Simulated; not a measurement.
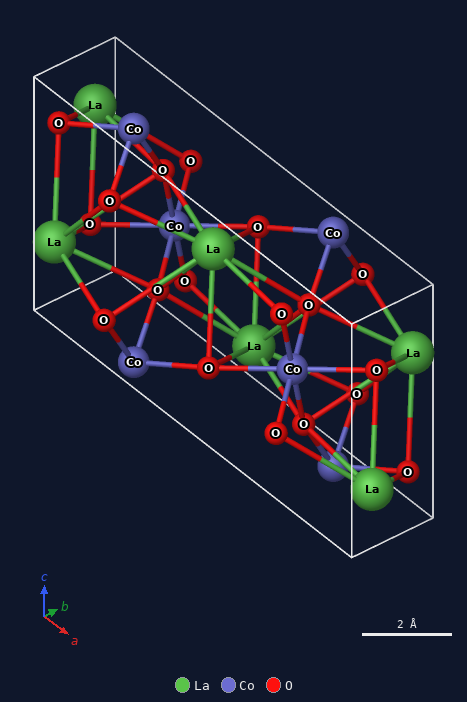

The structure as given in the input (ball-and-stick view of the cell 2 times as large as that of the calculation, set on its symmetry axes, seen slightly off an axis).

## Run report: LaCoO$_{3}$, single-point calculation (part 1 of 4)

- system: LaCoO$_{3}$ (C2/c, 10 atoms in the cell)
- method: DFT PBE+U, scalar-relativistic, plane waves, PAW, Ueff = 3.3 eV on Co d, spin-polarised

The structure derives from an entry of the Crystallography Open Database. It belongs to a series of runs on one base structure; here: coarse mesh, to find the state of the open shells. Figures and captions count atoms from 1; the log counts them from 0 in places.

Input:
```yaml
crystal:
  lattice:
    - [4.6380607114, -2.7248226576, 0.0]
    - [4.6380607114, 2.7248226576, 0.0]
    - [-3.0372148024, 0.0, 4.4393705415]
  atoms:
    - { symbol: La, position: [0.74981, 0.25019, 0.25] }
    - { symbol: La, position: [0.25019, 0.74981, 0.75] }
    - { symbol: Co, position: [0.0, 0.5, 0.0], spin: 4.0 }
    - { symbol: Co, position: [0.5, 0.0, 0.5], spin: 4.0 }
    - { symbol: O, position: [0.3068, 0.6932, 0.25] }
    - { symbol: O, position: [0.6932, 0.3068, 0.75] }
    - { symbol: O, position: [0.1961, 0.2625, 0.7052] }
    - { symbol: O, position: [0.7375, 0.8039, 0.7948] }
    - { symbol: O, position: [0.8039, 0.7375, 0.2948] }
    - { symbol: O, position: [0.2625, 0.1961, 0.2052] }
basis:
  ecutwfc: 420
  ecutrho_ratio: 4
kpoints:
  mp_grid: { grid: [3, 3, 3] }
hamiltonian:
  xc: pbe
  hubbard: { sites: [{ species: Co, l: d, u_eff: 3.3 }] }
scf:
  occupations: { method: gaussian, width: 0.05 }
output:
  forces: true
  stress: true
  eigenvalues: true
  populations: true
  hubbard: { sites: [{ species: La, l: f }, { species: Co, l: d }] }
magnetization:
  spin_polarized: true
```

Machine: 4 threads of Intel Xeon @ 2.50GHz (Skylake/Cascade Lake), 32 GiB of memory available, shared host.

Run as:
```bash
dft run input.yaml --threads 4 --pin off --max-ram 8192MiB --backend cpu --events-out ev --progress --plain --runs-dir out
```

Output:
```
Warning: where an SCF of this run starts from atoms to list the orders of its open shells, Co (sites 2, 3, from 0) starts with 3.00 μB on its 3d shell, in the place of the 4.00 μB that the deck gives it: its open shells can hold no more by Hund's first rule. To start from spheres of the given moment, type scf.initial_density.shell_occupations: []
La: projections on atomic orbitals take those of the free atom [Kr 4d10] 4f0 5s2 5p6 5d1 6s2, of charge +0.00 (hamiltonian.pseudopotentials.projection_atoms); the dataset's partial waves leave at most 1.9e-5 of an orbital's norm unspanned inside its sphere
Co: projections on atomic orbitals take those of the free atom [Ne] 3s2 3p6 3d7 4s2, of charge +0.00 (hamiltonian.pseudopotentials.projection_atoms); the dataset's partial waves leave at most 1.4e-6 of an orbital's norm unspanned inside its sphere
O: projections on atomic orbitals take those of the free atom [He] 2s2 2p4, of charge +0.00 (hamiltonian.pseudopotentials.projection_atoms); the dataset's partial waves leave at most 1.9e-8 of an orbital's norm unspanned inside its sphere
Engine: dft, x86_64-unknown-linux-gnu
Pseudopotentials: kind: paw
Pseudopotential: La, paw, valence charge 11, recommended cutoff 420 eV (normal), La.paw
Pseudopotential: Co, paw, valence charge 17, recommended cutoff 420 eV (normal), Co.paw
Pseudopotential: O, paw, valence charge 6, recommended cutoff 420 eV (normal), O.paw
Functional definition: PBE
  parameter kappa = 0.804
  parameter beta = 0.06672455060314922
  exchange = pbe_x(kappa = kappa, mu = beta*pi^2/3)
  correlation = pbe_c(beta = beta)
Crystal: 10 atoms, lattice volume = 112.209 Å³
Basis set: ecut = 420 eV, 2175 PW (Γ), exchange–correlation on 72×72×72 points (8 copies of the dense FFT grid, shifted against one another)
Bands: 60, of which v1, the nominal top of the filled ones, is band 46 counted from 1 (45 counted from 0)
Symmetry: 4 space group operations
Space group: C2/c (ITA 15), of the structure as read, at distance tolerance 4.8e-5 Å
Magnetic group: BNS 15.85 (UNI 92), of the structure as read, at distance tolerance 4.8e-5 Å
k-points: 10 of 27
Non-local potential: La, projectors of the file, l = 0: 3, l = 1: 2, l = 2: 2, l = 3: 3
Non-local potential: Co, projectors of the file, l = 0: 3, l = 1: 2, l = 2: 3, l = 3: 1
Non-local potential: O, projectors of the file, l = 0: 2, l = 1: 2, l = 2: 1
PAW form: soft (Blöchl's): semilocal exchange-correlation on the pseudo side does not see the compensation charge
PAW one-centre angular grid: La, 590 points (default); XC on 64 Gauss nodes
PAW one-centre angular grid: Co, 590 points (default); XC on 64 Gauss nodes
PAW one-centre angular grid: O, 110 points (default); XC on 64 Gauss nodes
Initial density: superposition of atomic densities (chi_scale 0.1, normalization cell, long waves kept (reshape's long-wave potential 0.00 eV rms))
Starting moments: Σ|m| = 8 μB on 2 of 10 sites
Initial wavefunctions: pseudopotential atomic-orbital guess
Functional: x = pbe(κ = 0.804, μ = 0.2195149727645171), c = pbe(β = 0.06672455060314922)
SCF iter   1: F=—  HF=-26159.056625 eV  |F-HF|=—  |Δ(HF+E_count)|=         —  Δρ=8.27e-2 (↑3.64e-2 ↓8.27e-2)  dr2=9.70e0  dr2_m=1.17e0  M=4.818 μB ∫|m|=4.893 μB  β_m=0.30  ethr=3.10e-3  ⟨swp⟩=3.0  Hψ=4344  notcnv=0
preconditioner: auto → Kerker (q_TF=auto, 2.639 Å⁻¹)  [metal: Δε(μ)=0.007 eV  Ē_g=9.967 eV  σ=0.050 eV  W_gap=0.08  n_scr=26 (ndim 8)  ℏωp=29.7 eV  f_vac=0.000  D(μ)=11.85/eV (n_scr^D=168)]
spin=Collinear: Kerker preconditioning applied to the charge; magnetization (m = ρ↑ − ρ↓) channel mixes plain (no charge-response kernel on spin).
SCF iter   2: F=—  HF=-26158.687385 eV  |F-HF|=—  |Δ(HF+E_count)|=   3.69e-1  Δρ=2.87e-2 (↑2.11e-2 ↓2.87e-2)  dr2=1.40e0  dr2_m=1.01e-1  M=5.440 μB ∫|m|=5.530 μB  β_m=0.30  ethr=3.10e-3  ⟨swp⟩=2.5  Hψ=2487  notcnv=0  defer=137
SCF iter   3: F=—  HF=-26159.061403 eV  |F-HF|=—  |Δ(HF+E_count)|=   3.74e-1  Δρ=2.42e-2 (↑1.58e-2 ↓2.42e-2)  dr2=7.06e-1  dr2_m=1.17e-1  M=5.327 μB ∫|m|=5.425 μB  β_m=0.30  ethr=1.52e-3  ⟨swp⟩=2.2  Hψ=1565  notcnv=0  defer=109
SCF iter   4: F=—  HF=-26159.390552 eV  |F-HF|=—  |Δ(HF+E_count)|=   3.29e-1  Δρ=1.10e-2 (↑1.10e-2 ↓9.67e-3)  dr2=5.77e-2  dr2_m=9.15e-2  M=5.239 μB ∫|m|=5.372 μB  β_m=0.30  ethr=7.67e-4  ⟨swp⟩=4.0  Hψ=2898  notcnv=0  defer=116
SCF iter   5: F=—  HF=-26159.626070 eV  |F-HF|=—  |Δ(HF+E_count)|=   2.36e-1  Δρ=1.99e-2 (↑1.18e-2 ↓1.99e-2)  dr2=5.03e-2  dr2_m=2.29e-1  M=4.898 μB ∫|m|=5.126 μB  β_m=0.30  ethr=6.27e-5  ⟨swp⟩=2.8  Hψ=1565  notcnv=0  defer=147
SCF iter   6: F=—  HF=-26159.959317 eV  |F-HF|=—  |Δ(HF+E_count)|=   3.33e-1  Δρ=2.84e-2 (↑1.65e-2 ↓2.84e-2)  dr2=1.06e-1  dr2_m=4.56e-1  M=4.445 μB ∫|m|=4.838 μB  β_m=0.30  ethr=5.47e-5  ⟨swp⟩=2.0  Hψ=1581  notcnv=0  defer=154
SCF iter   7: F=—  HF=-26160.266373 eV  |F-HF|=—  |Δ(HF+E_count)|=   3.07e-1  Δρ=1.84e-2 (↑1.42e-2 ↓1.84e-2)  dr2=4.07e-2  dr2_m=2.51e-1  M=4.444 μB ∫|m|=4.836 μB  β_m=0.30  ethr=5.47e-5  ⟨swp⟩=2.6  Hψ=2089  notcnv=0  defer=154
SCF iter   8: F=—  HF=-26160.482862 eV  |F-HF|=—  |Δ(HF+E_count)|=   2.16e-1  Δρ=1.58e-2 (↑1.58e-2 ↓9.64e-3)  dr2=7.07e-2  dr2_m=1.42e-1  M=4.444 μB ∫|m|=4.834 μB  β_m=0.30  ethr=4.42e-5  ⟨swp⟩=2.5  Hψ=2283  notcnv=0  defer=154
SCF iter   9: F=—  HF=-26160.572374 eV  |F-HF|=—  |Δ(HF+E_count)|=   8.95e-2  Δρ=9.75e-3 (↑8.26e-3 ↓9.75e-3)  dr2=5.53e-3  dr2_m=8.06e-2  M=4.436 μB ∫|m|=4.817 μB  β_m=0.30  ethr=4.42e-5  ⟨swp⟩=2.1  Hψ=2077  notcnv=0  defer=153
Mixer restart at iter 9: flushing history
spin-set hold released at iteration 9 (site moments contracting): the magnetisation degrees of freedom join the quasi-Newton model from the next iteration; the mixer history was flushed
SCF iter  10: F=—  HF=-26166.477625 eV  |F-HF|=—  |Δ(HF+E_count)|=         —  Δρ=7.35e-2 (↑1.80e-2 ↓7.35e-2)  dr2=9.90e-1  dr2_m=1.68e0  M=4.000 μB ∫|m|=4.509 μB  β_m=1.00  ethr=6.01e-6  ⟨swp⟩=1.8  Hψ=1369  notcnv=0  defer=153
Mixer restart at iter 10: flushing history
SCF iter  11: F=—  HF=-26160.822745 eV  |F-HF|=—  |Δ(HF+E_count)|=    5.65e0  Δρ=6.21e-3 (↑3.88e-3 ↓6.21e-3)  dr2=3.82e-2  dr2_m=5.83e-3  M=4.000 μB ∫|m|=4.482 μB  β_m=0.30  ethr=5.43e-5  ⟨swp⟩=3.8  Hψ=3229  notcnv=0  defer=157
SCF iter  12: F=—  HF=-26160.824770 eV  |F-HF|=—  |Δ(HF+E_count)|=   2.02e-3  Δρ=4.46e-3 (↑2.96e-3 ↓4.46e-3)  dr2=1.96e-2  dr2_m=4.01e-3  M=4.000 μB ∫|m|=4.486 μB  β_m=0.65  ethr=4.15e-5  ⟨swp⟩=2.2  Hψ=1424  notcnv=0  defer=158
SCF iter  13: F=—  HF=-26160.837854 eV  |F-HF|=—  |Δ(HF+E_count)|=   1.31e-2  Δρ=3.27e-3 (↑2.97e-3 ↓3.27e-3)  dr2=2.04e-2  dr2_m=1.24e-3  M=4.000 μB ∫|m|=4.494 μB  β_m=0.57  ethr=2.13e-5  ⟨swp⟩=2.4  Hψ=2053  notcnv=0  defer=158
Mixer restart at iter 13: flushing history
SCF iter  14: F=—  HF=-26158.528012 eV  |F-HF|=—  |Δ(HF+E_count)|=         —  Δρ=1.03e-2 (↑1.31e-3 ↓1.03e-2)  dr2=1.93e-2  dr2_m=3.05e-2  M=4.000 μB ∫|m|=4.488 μB  β_m=1.00  ethr=2.13e-5  ⟨swp⟩=2.8  Hψ=2627  notcnv=0  defer=158
Mixer restart at iter 14: flushing history
SCF iter  15: F=—  HF=-26160.843446 eV  |F-HF|=—  |Δ(HF+E_count)|=    2.32e0  Δρ=1.65e-3 (↑5.86e-4 ↓1.65e-3)  dr2=1.85e-3  dr2_m=5.15e-4  M=4.000 μB ∫|m|=4.500 μB  β_m=0.57  ethr=5.43e-5  ⟨swp⟩=2.5  Hψ=2127  notcnv=0  defer=159
SCF iter  16: F=—  HF=-26160.844768 eV  |F-HF|=—  |Δ(HF+E_count)|=   1.32e-3  Δρ=1.00e-3 (↑3.29e-4 ↓1.00e-3)  dr2=4.49e-4  dr2_m=2.37e-4  M=4.000 μB ∫|m|=4.505 μB  β_m=0.79  ethr=2.01e-6  ⟨swp⟩=2.1  Hψ=1988  notcnv=0  defer=154
SCF iter  17: F=—  HF=-26160.846236 eV  |F-HF|=—  |Δ(HF+E_count)|=   1.47e-3  Δρ=6.09e-4 (↑3.75e-4 ↓6.09e-4)  dr2=3.27e-4  dr2_m=9.85e-5  M=4.000 μB ∫|m|=4.512 μB  β_m=0.89  ethr=4.88e-7  ⟨swp⟩=2.0  Hψ=1976  notcnv=0  defer=154
SCF iter  18: F=—  HF=-26160.846836 eV  |F-HF|=—  |Δ(HF+E_count)|=   6.00e-4  Δρ=5.11e-4 (↑2.87e-4 ↓5.11e-4)  dr2=2.88e-4  dr2_m=4.02e-5  M=4.000 μB ∫|m|=4.516 μB  β_m=0.95  ethr=3.55e-7  ⟨swp⟩=2.1  Hψ=2027  notcnv=0  defer=154
SCF iter  19: F=—  HF=-26160.847305 eV  |F-HF|=—  |Δ(HF+E_count)|=   4.69e-4  Δρ=5.61e-4 (↑4.69e-4 ↓5.61e-4)  dr2=6.34e-4  dr2_m=2.83e-5  M=4.000 μB ∫|m|=4.516 μB  β_m=0.88  ethr=3.13e-7  ⟨swp⟩=2.2  Hψ=2030  notcnv=0  defer=154
SCF iter  20: F=—  HF=-26160.847617 eV  |F-HF|=—  |Δ(HF+E_count)|=   3.12e-4  Δρ=3.63e-4 (↑1.11e-4 ↓3.63e-4)  dr2=5.02e-5  dr2_m=3.12e-5  M=4.000 μB ∫|m|=4.517 μB  β_m=0.94  ethr=3.13e-7  ⟨swp⟩=2.0  Hψ=1967  notcnv=0  defer=154
SCF iter  21: F=—  HF=-26160.847778 eV  |F-HF|=—  |Δ(HF+E_count)|=   1.60e-4  Δρ=3.52e-4 (↑5.24e-5 ↓3.52e-4)  dr2=3.41e-5  dr2_m=2.99e-5  M=4.000 μB ∫|m|=4.517 μB  β_m=0.97  ethr=5.46e-8  ⟨swp⟩=2.0  Hψ=2042  notcnv=0  defer=154
SCF iter  22: F=—  HF=-26160.848092 eV  |F-HF|=—  |Δ(HF+E_count)|=   3.15e-4  Δρ=3.42e-4 (↑2.91e-5 ↓3.42e-4)  dr2=2.64e-5  dr2_m=2.97e-5  M=4.000 μB ∫|m|=4.517 μB  β_m=0.20  ethr=3.70e-8  ⟨swp⟩=2.1  Hψ=1966  notcnv=0  defer=154
SCF iter  23: F=—  HF=-26160.848346 eV  |F-HF|=—  |Δ(HF+E_count)|=   2.54e-4  Δρ=3.13e-4 (↑4.16e-5 ↓3.13e-4)  dr2=1.67e-5  dr2_m=2.70e-5  M=4.000 μB ∫|m|=4.517 μB  β_m=0.99  ethr=2.87e-8  ⟨swp⟩=2.0  Hψ=1965  notcnv=0  defer=154
SCF iter  24: F=—  HF=-26160.848376 eV  |F-HF|=—  |Δ(HF+E_count)|=   3.01e-5  Δρ=3.39e-4 (↑2.74e-5 ↓3.39e-4)  dr2=2.49e-5  dr2_m=2.90e-5  M=4.000 μB ∫|m|=4.517 μB  β_m=0.54  ethr=1.81e-8  ⟨swp⟩=1.9  Hψ=1454  notcnv=0  defer=154
SCF iter  25: F=—  HF=-26160.848047 eV  |F-HF|=—  |Δ(HF+E_count)|=   3.30e-4  Δρ=3.18e-4 (↑4.01e-5 ↓3.18e-4)  dr2=1.91e-5  dr2_m=2.73e-5  M=4.000 μB ∫|m|=4.517 μB  β_m=0.02  ethr=1.81e-8  ⟨swp⟩=2.1  Hψ=1972  notcnv=0  defer=154
SCF iter  26: F=—  HF=-26160.847859 eV  |F-HF|=—  |Δ(HF+E_count)|=   1.87e-4  Δρ=3.01e-4 (↑5.31e-5 ↓3.01e-4)  dr2=1.49e-5  dr2_m=2.60e-5  M=4.000 μB ∫|m|=4.517 μB  β_m=0.10  ethr=1.81e-8  ⟨swp⟩=2.0  Hψ=1934  notcnv=0  defer=154
SCF iter  27: F=—  HF=-26160.847244 eV  |F-HF|=—  |Δ(HF+E_count)|=   6.15e-4  Δρ=2.97e-4 (↑6.03e-5 ↓2.97e-4)  dr2=1.41e-5  dr2_m=2.60e-5  M=4.000 μB ∫|m|=4.516 μB  β_m=0.21  ethr=1.62e-8  ⟨swp⟩=2.8  Hψ=2192  notcnv=0  defer=154
SCF iter  28: F=—  HF=-26160.846316 eV  |F-HF|=—  |Δ(HF+E_count)|=   9.28e-4  Δρ=3.10e-4 (↑5.91e-5 ↓3.10e-4)  dr2=1.56e-5  dr2_m=2.84e-5  M=4.000 μB ∫|m|=4.515 μB  β_m=1.00  ethr=1.53e-8  ⟨swp⟩=3.0  Hψ=2678  notcnv=0  defer=154
SCF iter  29: F=—  HF=-26160.848597 eV  |F-HF|=—  |Δ(HF+E_count)|=   2.28e-3  Δρ=3.51e-4 (↑7.33e-5 ↓3.51e-4)  dr2=3.56e-5  dr2_m=3.10e-5  M=4.000 μB ∫|m|=4.517 μB  β_m=0.54  ethr=1.53e-8  ⟨swp⟩=3.4  Hψ=2953  notcnv=0  defer=154
SCF iter  30: F=—  HF=-26160.851243 eV  |F-HF|=—  |Δ(HF+E_count)|=   2.65e-3  Δρ=4.15e-4 (↑2.74e-5 ↓4.15e-4)  dr2=3.57e-5  dr2_m=4.52e-5  M=4.000 μB ∫|m|=4.521 μB  β_m=0.17  ethr=1.53e-8  ⟨swp⟩=3.5  Hψ=3081  notcnv=0  defer=154
SCF iter  31: F=—  HF=-26160.853359 eV  |F-HF|=—  |Δ(HF+E_count)|=   2.12e-3  Δρ=8.58e-4 (↑3.99e-5 ↓8.58e-4)  dr2=1.86e-4  dr2_m=1.90e-4  M=4.000 μB ∫|m|=4.526 μB  β_m=0.05  ethr=1.53e-8  ⟨swp⟩=3.4  Hψ=3044  notcnv=0  defer=154  recentre
SCF iter  32: F=—  HF=-26160.852882 eV  |F-HF|=—  |Δ(HF+E_count)|=   4.76e-4  Δρ=5.44e-4 (↑1.09e-4 ↓5.44e-4)  dr2=1.00e-4  dr2_m=6.97e-5  M=4.000 μB ∫|m|=4.525 μB  β_m=0.07  ethr=1.53e-8  ⟨swp⟩=3.0  Hψ=2548  notcnv=0  defer=154
SCF iter  33: F=—  HF=-26160.853854 eV  |F-HF|=—  |Δ(HF+E_count)|=   9.72e-4  Δρ=1.44e-3 (↑6.09e-5 ↓1.44e-3)  dr2=5.28e-4  dr2_m=5.31e-4  M=4.000 μB ∫|m|=4.528 μB  β_m=0.14  ethr=1.53e-8  ⟨swp⟩=3.7  Hψ=3023  notcnv=0  defer=154  recentre
SCF iter  34: F=—  HF=-26160.853631 eV  |F-HF|=—  |Δ(HF+E_count)|=   2.23e-4  Δρ=1.86e-3 (↑8.69e-5 ↓1.86e-3)  dr2=8.85e-4  dr2_m=8.81e-4  M=4.000 μB ∫|m|=4.531 μB  β_m=0.18  ethr=1.53e-8  ⟨swp⟩=3.0  Hψ=2876  notcnv=0  defer=154
SCF iter  35: F=—  HF=-26160.852035 eV  |F-HF|=—  |Δ(HF+E_count)|=   1.60e-3  Δρ=3.64e-4 (↑6.85e-5 ↓3.64e-4)  dr2=3.34e-5  dr2_m=3.12e-5  M=4.000 μB ∫|m|=4.522 μB  β_m=0.20  ethr=1.53e-8  ⟨swp⟩=4.2  Hψ=3384  notcnv=0  defer=154
SCF iter  36: F=—  HF=-26160.850370 eV  |F-HF|=—  |Δ(HF+E_count)|=   1.67e-3  Δρ=2.96e-3 (↑1.25e-4 ↓2.96e-3)  dr2=2.32e-3  dr2_m=2.23e-3  M=4.000 μB ∫|m|=4.536 μB  β_m=0.68  ethr=1.53e-8  ⟨swp⟩=4.2  Hψ=3986  notcnv=0  defer=153  recentre
SCF iter  37: F=—  HF=-26160.849915 eV  |F-HF|=—  |Δ(HF+E_count)|=   4.54e-4  Δρ=4.14e-4 (↑6.66e-5 ↓4.14e-4)  dr2=6.21e-5  dr2_m=3.94e-5  M=4.000 μB ∫|m|=4.518 μB  β_m=0.84  ethr=1.53e-8  ⟨swp⟩=4.8  Hψ=4122  notcnv=0  defer=153
SCF iter  38: F=—  HF=-26160.851929 eV  |F-HF|=—  |Δ(HF+E_count)|=   2.01e-3  Δρ=4.50e-4 (↑1.00e-4 ↓4.50e-4)  dr2=5.82e-5  dr2_m=5.35e-5  M=4.000 μB ∫|m|=4.520 μB  β_m=0.26  ethr=1.53e-8  ⟨swp⟩=3.1  Hψ=3026  notcnv=0  defer=153
SCF iter  39: F=—  HF=-26160.853570 eV  |F-HF|=—  |Δ(HF+E_count)|=   1.64e-3  Δρ=5.08e-4 (↑8.05e-5 ↓5.08e-4)  dr2=6.96e-5  dr2_m=6.82e-5  M=4.000 μB ∫|m|=4.522 μB  β_m=0.41  ethr=1.53e-8  ⟨swp⟩=3.2  Hψ=2888  notcnv=0  defer=153
SCF iter  40: F=—  HF=-26160.856467 eV  |F-HF|=—  |Δ(HF+E_count)|=   2.90e-3  Δρ=3.99e-4 (↑9.25e-5 ↓3.99e-4)  dr2=4.62e-5  dr2_m=3.89e-5  M=4.000 μB ∫|m|=4.526 μB  β_m=0.98  ethr=1.53e-8  ⟨swp⟩=4.0  Hψ=3117  notcnv=0  defer=153
SCF iter  41: F=—  HF=-26160.856917 eV  |F-HF|=—  |Δ(HF+E_count)|=   4.50e-4  Δρ=9.22e-4 (↑8.26e-5 ↓9.22e-4)  dr2=2.14e-4  dr2_m=2.16e-4  M=4.000 μB ∫|m|=4.530 μB  β_m=0.99  ethr=1.53e-8  ⟨swp⟩=3.1  Hψ=2913  notcnv=0  defer=153  recentre
SCF iter  42: F=—  HF=-26160.857035 eV  |F-HF|=—  |Δ(HF+E_count)|=   1.18e-4  Δρ=5.21e-4 (↑6.49e-5 ↓5.21e-4)  dr2=7.44e-5  dr2_m=6.76e-5  M=4.000 μB ∫|m|=4.528 μB  β_m=0.25  ethr=1.53e-8  ⟨swp⟩=2.8  Hψ=2293  notcnv=0  defer=153
SCF iter  43: F=—  HF=-26160.857815 eV  |F-HF|=—  |Δ(HF+E_count)|=   7.80e-4  Δρ=1.02e-3 (↑9.96e-5 ↓1.02e-3)  dr2=2.78e-4  dr2_m=2.59e-4  M=4.000 μB ∫|m|=4.532 μB  β_m=0.11  ethr=1.53e-8  ⟨swp⟩=3.1  Hψ=2951  notcnv=0  defer=153  recentre
SCF iter  44: F=—  HF=-26160.857866 eV  |F-HF|=—  |Δ(HF+E_count)|=   5.05e-5  Δρ=9.34e-4 (↑1.08e-4 ↓9.34e-4)  dr2=2.29e-4  dr2_m=2.21e-4  M=4.000 μB ∫|m|=4.533 μB  β_m=0.60  ethr=1.53e-8  ⟨swp⟩=2.0  Hψ=1757  notcnv=0  defer=153
SCF iter  45: F=—  HF=-26160.857274 eV  |F-HF|=—  |Δ(HF+E_count)|=   5.92e-4  Δρ=1.25e-3 (↑1.16e-4 ↓1.25e-3)  dr2=4.37e-4  dr2_m=3.86e-4  M=4.000 μB ∫|m|=4.533 μB  β_m=0.41  ethr=1.53e-8  ⟨swp⟩=2.0  Hψ=1967  notcnv=0  defer=153
SCF iter  46: F=—  HF=-26160.858876 eV  |F-HF|=—  |Δ(HF+E_count)|=   1.60e-3  Δρ=5.27e-4 (↑1.30e-4 ↓5.27e-4)  dr2=9.22e-5  dr2_m=7.30e-5  M=4.000 μB ∫|m|=4.531 μB  β_m=0.37  ethr=1.53e-8  ⟨swp⟩=3.3  Hψ=2694  notcnv=0  defer=153
SCF iter  47: F=—  HF=-26160.858190 eV  |F-HF|=—  |Δ(HF+E_count)|=   6.85e-4  Δρ=7.12e-4 (↑8.07e-5 ↓7.12e-4)  dr2=1.19e-4  dr2_m=1.39e-4  M=4.000 μB ∫|m|=4.527 μB  β_m=0.04  ethr=1.53e-8  ⟨swp⟩=3.2  Hψ=2527  notcnv=0  defer=153
SCF iter  48: F=—  HF=-26160.858638 eV  |F-HF|=—  |Δ(HF+E_count)|=   4.48e-4  Δρ=4.65e-4 (↑1.80e-4 ↓4.65e-4)  dr2=7.45e-5  dr2_m=6.27e-5  M=4.000 μB ∫|m|=4.530 μB  β_m=0.49  ethr=1.53e-8  ⟨swp⟩=2.2  Hψ=2061  notcnv=0  defer=153
SCF iter  49: F=—  HF=-26160.860067 eV  |F-HF|=—  |Δ(HF+E_count)|=   1.43e-3  Δρ=3.74e-4 (↑5.64e-5 ↓3.74e-4)  dr2=4.56e-5  dr2_m=3.68e-5  M=4.000 μB ∫|m|=4.531 μB  β_m=0.83  ethr=1.53e-8  ⟨swp⟩=3.2  Hψ=2941  notcnv=0  defer=153
SCF iter  50: F=—  HF=-26160.861227 eV  |F-HF|=—  |Δ(HF+E_count)|=   1.16e-3  Δρ=4.45e-4 (↑7.57e-5 ↓4.45e-4)  dr2=8.46e-5  dr2_m=4.98e-5  M=4.000 μB ∫|m|=4.533 μB  β_m=0.26  ethr=1.53e-8  ⟨swp⟩=3.3  Hψ=2981  notcnv=0  defer=153
```

The PBE+U single point behind this (10 atoms in its input) needed 2.9 min (wall time) on 4 threads of Intel Xeon Platinum 8259CL (Skylake/Cascade Lake). The machine was shared with other jobs. The program was a development build.
